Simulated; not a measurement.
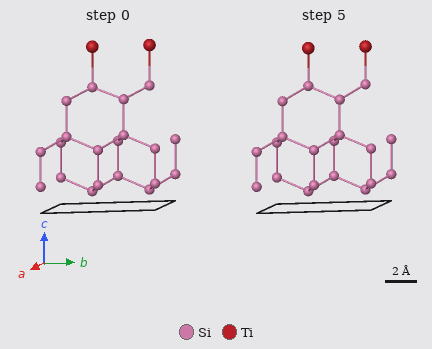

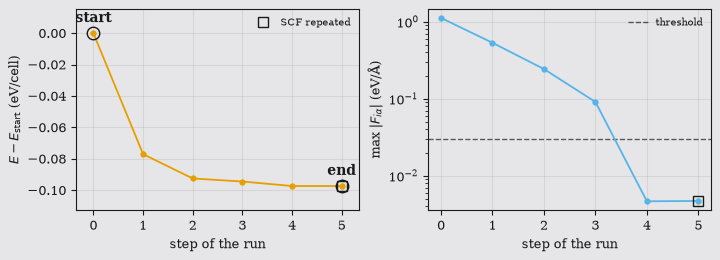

First and last geometry of a constrained relaxation of a slab of composition TiSi₆ (cut from the Fd-3m phase), with the history of the run. Style: ball-and-stick. Shown: the 1 × 2 repeat of the cell, outlined in the plane, without the vacuum, slightly off an axis.

Case: Ti put at a top Si site. The slab is the (1 1 1) face of Si with Ti on it. 3 atoms are held fixed.

The calculation used DFT PBEsol, scalar-relativistic, plane waves, PAW.

Input
```yaml
crystal:
  lattice:
    - [3.8417168278, 0.0, 0.0]
    - [-1.9208584139, 3.327024367, 0.0]
    - [0.0, 0.0, 26.0576844733]
  atoms:
    - { symbol: Si, position: [0.3333333333, 0.6666666667, 0.3261993601] }
    - { symbol: Si, position: [0.0, 0.0, 0.3562936366] }
    - { symbol: Si, position: [0.0, 0.0, 0.4465764664] }
    - { symbol: Si, position: [0.6666666667, 0.3333333333, 0.4759187077] }
    - { symbol: Si, position: [0.6666666667, 0.3333333333, 0.5684832977] }
    - { symbol: Si, position: [0.3333333333, 0.6666666667, 0.5943515468] }
    - { symbol: Ti, position: [0.3333333333, 0.6666666667, 0.698735342], spin: 2.0 }
basis:
  ecutwfc: 420
kpoints:
  mp_grid: { grid: [9, 9, 1] }
hamiltonian:
  xc: pbesol
scf:
  occupations: { method: gaussian, width: 0.05 }
output:
  forces: true
  eigenvalues: true
  populations: true
  write_density: true
  write_potential: true
  elf: true
  volumetric_format: npy
magnetization:
  spin_polarized: true
relax:
  adjacent_minimum: "off"
  f_tol: 0.03
  max_steps: 70
  constraints: [{ sites: [0, 1, 2] }]
efield:
  axis: 3
  dipole_correction: true
  ramp_width: 0.04
```

Launched with:
```bash
dft run input.yaml --threads 1 --pin off --max-ram 2560MiB --backend cpu --events-out ev --progress --plain --runs-dir out
```

**What do the curves and the structures tell?**

It converged. The energy falls by 97.3 meV per cell of the calculation in 4 accepted moves (5 points after the start). The largest force component left free by the constraints goes from 1.1 to 0.0047 eV/Å. 1 step only repeated the SCF at the same geometry. Ti7 moves most: 0.098 Å along the normal (−c). By element the largest moves are Ti 0.098 Å, Si 0.085 Å. The lattice vectors keep their values. Some distances before and after: Si6–Ti7 2.720 → 2.537 Å, Si5–Si6 2.318 → 2.353 Å, Si4–Si5 2.412 → 2.384 Å. Bond angles that change, for instance: Si4–Si5–Si6 106.9° → 109.5°, Si5–Si6–Ti7 106.9° → 109.5°, Si6–Si5–Si6 111.9° → 109.4°.

Limits of the set-up: the periodic images lie only 3.8 Å apart, so the values are limited by the cell's size.

Cost: the PBEsol relaxation behind this (7 atoms in its input) took 89 s of wall time on one thread of Intel Xeon 6975P-C (Granite Rapids), with a peak memory of 0.68 GiB. The host was shared with other jobs. The program was a development build.
